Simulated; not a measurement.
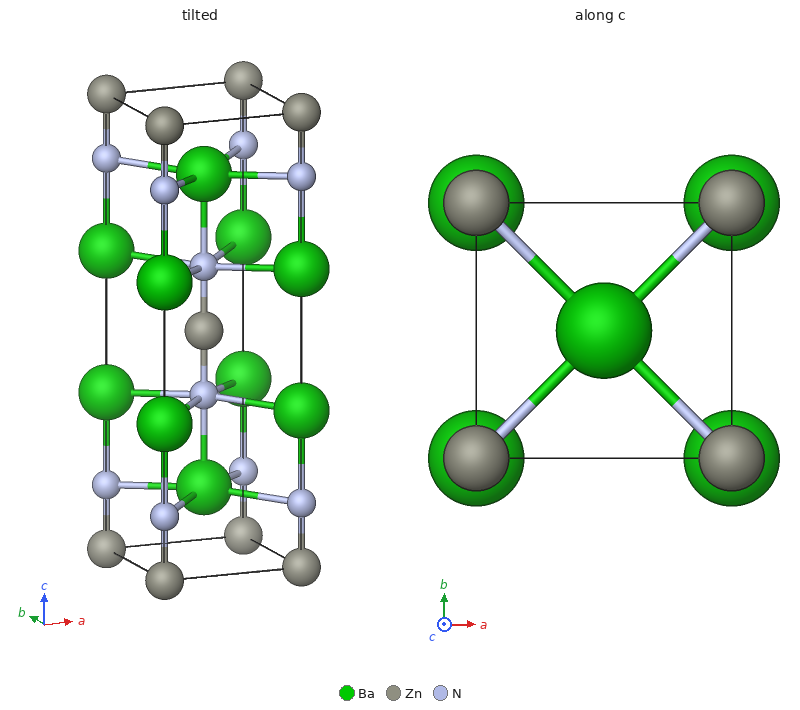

Drawn in the ball-and-stick manner and seen slightly off an axis and along the c axis. Thin lines show the conventional unit cell, with boundary atoms drawn in all their periodic places. Cell: a = 4.12 Å, b = 4.12 Å, c = 12.97 Å, α = 90.00°, β = 90.00°, γ = 90.00°.

The structure is a structure as deposited in the Crystallography Open Database, scaled to 98.0 % of the listed volume; no relaxation was done. It went into a calculation with the program.

### Characterise what is shown.

The material is Ba2ZnN2. Space group: I4/mmm (No. 139). Lattice: body-centred tetragonal. Cell content 4 Ba, 2 Zn, 4 N; Z = 2. About every Ba there are five N in a distorted square pyramidal arrangement at about 2.6 to 2.9 Å. The neighbours of Zn are two N in a linear arrangement at about 1.8 Å. The N atoms are each bonded to five Ba and one Zn in a distorted octahedral arrangement (about 2.6 to 2.9 Å to Ba, 1.8 Å to Zn). With all bonds counted the structure is a three-dimensional framework. Leaving out the bonds to Ba, what remains is separate ZnN2 groups.

Setup: DFT, PAW plane waves, LDA; plane waves to 420 eV, k-points about 0.23 Å⁻¹ apart, Methfessel-Paxton smearing of 0.024 eV, no spin polarisation.

### How large a gap does the method give, if there is one?

A semiconductor at this level, with a gap of 0.52 eV on the k-mesh.

### Predict the Bader charges.

Ba +1.30 e; Zn +0.47 e; N -1.54 e.

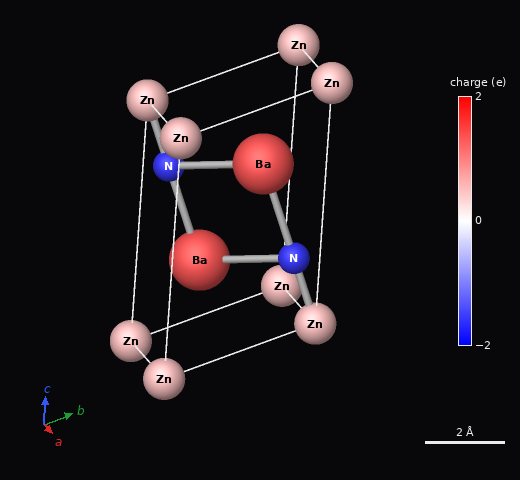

The atoms coloured by those charges. The run's cell of 5 atoms is drawn, so axes and origin can differ from the first picture.

### Do the forces and the stress vanish for this geometry?

No. The largest force is 0.33 eV/Å, on N. The pressure is -3.3 GPa, so the cell would contract. The stress isn't hydrostatic: its largest component is 5.5 GPa in size.

Cost: the run behind this (5 atoms in its input) needed 29 s (wall time) on one thread (processor not recorded). The program was a development build.
